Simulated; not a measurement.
# TiSi: what the fields show

The calculation's input:

```
crystal:
  lattice:
    - [3.798949, 0.0, 0.0332408038]
    - [0.0187204588, 1.806697, 2.139481]
    - [0.0187204588, -1.806697, 2.139481]
  atoms:
    - { symbol: Ti, position: [0.0, 0.044836, 0.044836] }
    - { symbol: Si, position: [0.5, 0.556664, 0.556664] }
basis:
  ecutwfc: 500
kpoints:
  mp_grid: { grid: [12, 18, 18] }
hamiltonian:
  xc: r2scan
scf:
  occupations: { method: gaussian, width: 0.15 }
output:
  forces: true
  stress: true
  eigenvalues: true
  write_density: true
  write_potential: true
  elf: true
  volumetric_format: npy
```

Run with:

```sh
dft run input.yaml --threads 1 --pin off --max-ram 2560MiB --backend cpu --events-out ev --progress --plain --runs-dir out
```

Below, planes, directions and counts refer to the conventional cell (a = 4.28 Å, b = 3.61 Å, c = 3.80 Å, α = 90.00°, β = 91.00°, γ = 90.00°).

Space group Cm; a structure from a database of computed crystals, not necessarily the ambient phase; changed on purpose from its base cell (strain +0.0175 x Voigt [0, 0, 0, 0, 1, 0], atoms carried along); computed without spin polarisation.

These are results of DFT r2SCAN, scalar-relativistic, plane waves, PAW, not measurements.

In a PAW calculation such maps are meaningful between the atoms, not at the nuclei.

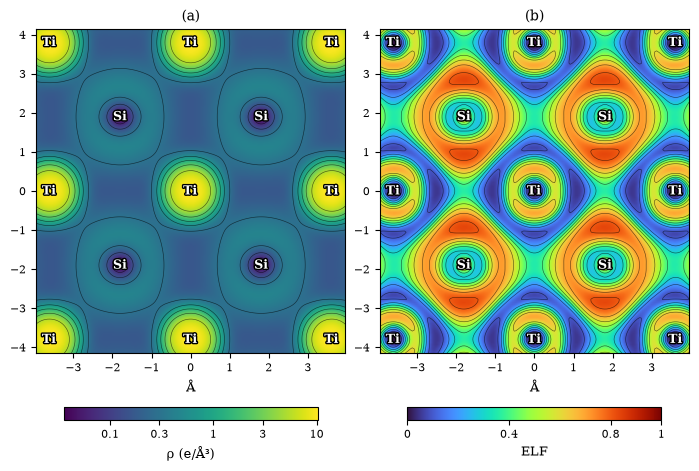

Figure 1. (a) valence electron density; (b) ELF on the (100) plane of the conventional cell.

What do the fields say about this system?

Answer. Atoms in the plane: Ti and Si.
Ti–Si (2.62 Å): ρ at the midpoint is about 0.29 e/Å³; the ELF peaks at about 0.75 in the valence shell of Si, 0.9 Å from its nucleus, and is about 0.40 at the midpoint.
Between the atoms the lowest density in this plane is 0.16 e/Å³.
The features right at Ti lie inside the PAW spheres, where the map follows smoothed inner orbitals and isn't to be read closely.

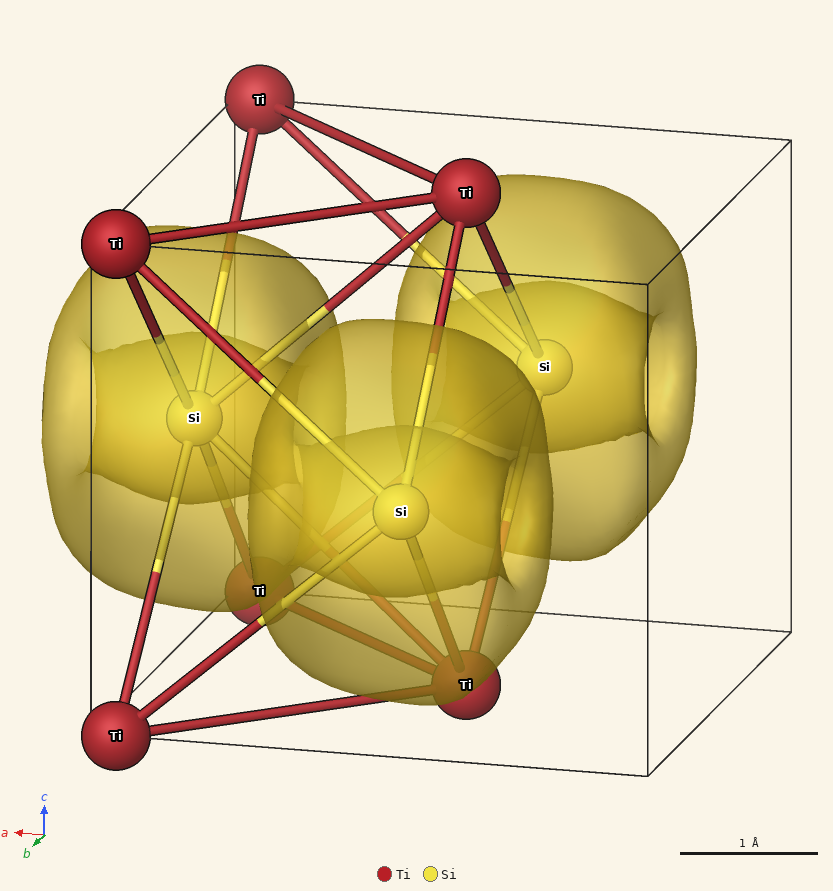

Figure 2. Isosurface of the ELF at 0.6 (yellow), seen at an oblique angle. Core shells and regions of very low density are left out. Sticks mark near contacts.

Identify the bonds, lone pairs and shells in this picture.

Answer. The surface consists of two regions wrapped around Si (the valence shell of each), counted in one cell of 4 atoms. Any copies at cell faces, edges or corners count once.


 Ti–Ti (2.80 Å): the ELF is about 0.35 at the midpoint.

Does the calculation give a band gap?

Answer. It has no gap at the Fermi level in this calculation.

The r2SCAN single point behind this (2 atoms in its input) took 2 min (wall time) on one thread of Arm Neoverse V2, with a peak memory of 0.88 GiB. The host was shared with other jobs. The program was a development build.
